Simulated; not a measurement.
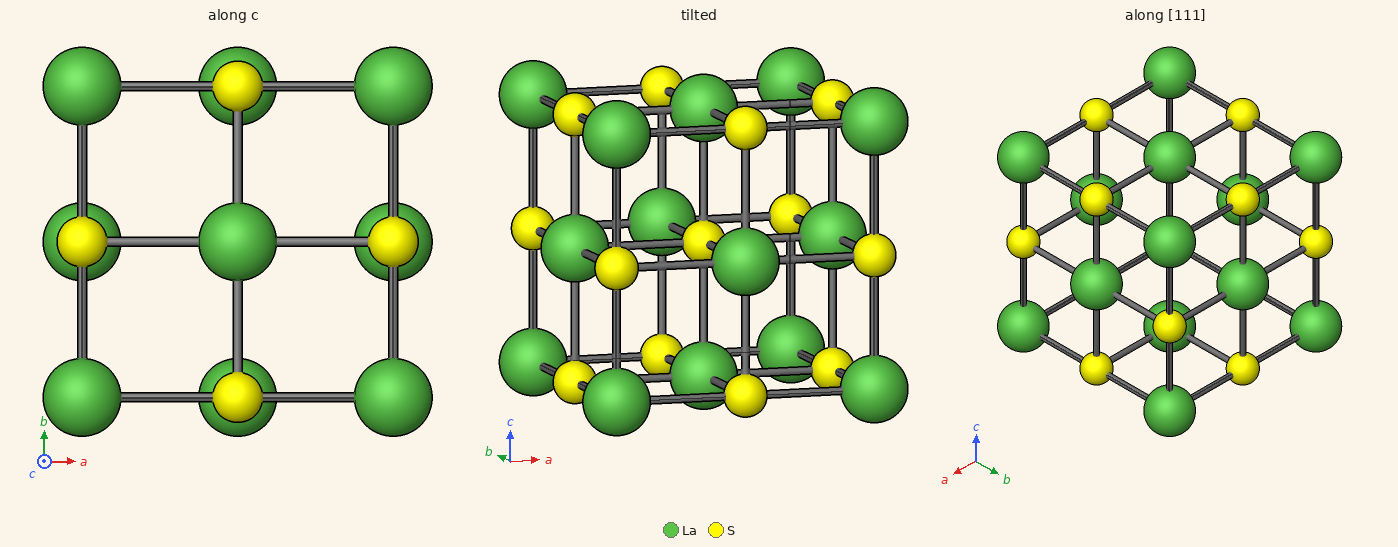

Shown here is a ball-and-stick view of the crystal, taken along the c axis, slightly off an axis and along [111]. The lines enclose the conventional unit cell; boundary atoms appear with their images.

Lattice: a = 5.957 Å, b = 5.957 Å, c = 5.957 Å, α = 90.00°, β = 90.00°, γ = 90.00°.

### What composition does the cell have?

LaS. The cell holds 4 La, 4 S, counting shared atoms by their share.

### What lattice type does the structure have?

Face-centred cubic.

### Space group?

Fm-3m (No. 225), with La on 4a and S on 4b.

### Which known structure type is this?

Rock salt (NaCl type).

### Which atoms are bonded to S?

Each S has six La in an octahedral arrangement at about 3.0 Å.

Provenance: a structure as deposited in the Crystallography Open Database. The cell was then strained or its atoms displaced on purpose. The program was used for an electronic-structure calculation on it.

The run behind this (2 atoms in its input) needed 3.8 s (wall time) on one thread (processor not recorded). Launch command: `dft run input.yaml --threads 1 --pin off --max-ram 2048MiB --backend cpu --events-out ev --progress --plain --runs-dir out`. The program was a development build.
